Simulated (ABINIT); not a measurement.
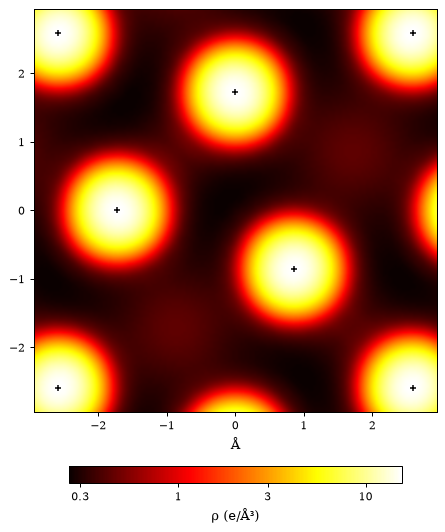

The valence pseudo-density on a plane through atoms (crosses mark nuclei in the plane).

Level of theory: Kohn-Sham DFT of a periodic cell, PBE, JTH PAW PBE v2.0 in ABINIT 10.8.3.

Candidates:
A. HfO2, a = 5.12 Å, b = 5.19 Å, c = 5.28 Å, α = 90.00°, β = 99.35°, γ = 90.00°. Space group P1; not relaxed (largest force 1.8 eV/Å); computed pressure about 3 GPa in this cell.
B. SiRu, a = 4.71 Å, b = 4.71 Å, c = 4.71 Å, α = 90.00°, β = 90.00°, γ = 90.00°. Space group P1; a structure from a database of computed crystals, not necessarily the ambient phase; not relaxed (largest force 1.3 eV/Å); computed pressure about 4 GPa in this cell.
C. Cr2B, a = 5.18 Å, b = 5.18 Å, c = 4.32 Å, α = 90.00°, β = 90.00°, γ = 90.00°. Space group I4/mcm; computed pressure about −8 GPa in this cell; spin-polarised.

### Which system is this?

Candidate C: Cr2B on the (001) plane of the conventional cell, which holds Cr. Cr–Cr (2.45 Å): the density is about 0.42 e/Å³ at the midpoint.

Timing: 3 timed runs behind this (PBE single point; inputs of 6 to 12 atoms) needed 3.5 to 28 min of wall time each, on 1 to 4 threads or MPI ranks of Arm Neoverse V1 or Arm Neoverse V2. Launch command of the longest: `abinit run.abi > log 2>&1`. The hosts were shared with other jobs.
